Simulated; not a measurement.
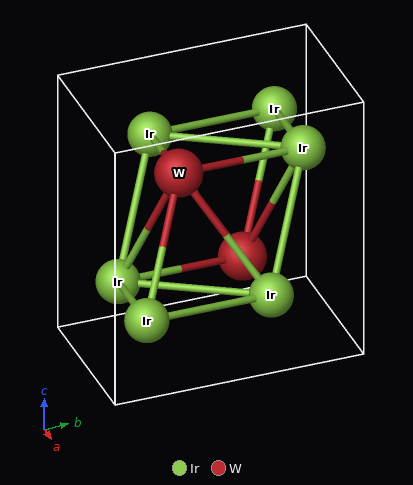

The crystal in a ball-and-stick representation, seen slightly off an axis. The conventional unit cell is outlined; an atom on or near a face, edge or corner is repeated at each equivalent position. Cell: a = 5.54 Å, b = 5.54 Å, c = 4.43 Å, α = 90.00°, β = 90.00°, γ = 120.00°.

Origin of the cell: a structure listed in the Materials Project. Earlier steps of the study may have refined or changed the cell and positions. It went into a calculation with the program.

Q: In words:

A: The structure is one of Ir3W. The structure has P6_3/mmc (No. 194) symmetry and a primitive hexagonal lattice. The cell has 8 atoms, namely 6 Ir, 2 W. Around each Ir lie eight Ir and four W in an anticuboctahedral arrangement (about 2.8 Å to Ir, 2.8 Å to W). The W atoms are each bonded to twelve Ir in an anticuboctahedral arrangement at about 2.7 Å. The bonds build a three-dimensional framework.

Method used: unnamed code, DFT r2SCAN, scalar-relativistic, plane waves, PAW. It ran with 500 eV cutoff, Brillouin-zone sampling on a 12×12×8 mesh, Gaussian smearing of 0.1 eV, no spin polarisation.

Q: What is the electronic character?

A: No gap: in this calculation bands cross the Fermi level.

Q: How charged are the atoms, by the Bader scheme?

A: Ir -0.45 e; W +1.34 e.

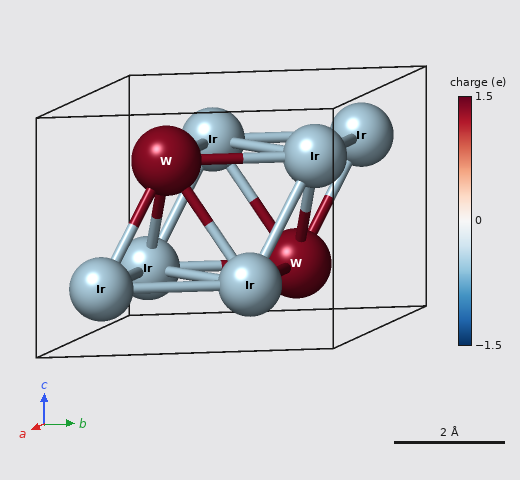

The atoms coloured by those charges. The run's cell of 8 atoms is drawn.

Q: Do the forces and the stress vanish for this geometry?

A: No. All forces vanish to within 0.01 eV/Å. The pressure is -7.0 GPa, so the cell would contract.

Run time: the r2SCAN single point behind this (8 atoms in its input) took 4.8 min of wall time on one thread of Intel Xeon Platinum 8488C (Sapphire Rapids), with a peak memory of 1.7 GiB. The command was `dft run input.yaml --threads 1 --pin off --max-ram 2560MiB --backend cpu --events-out ev --progress --plain --runs-dir out`. The host was shared, and the program was a development build.
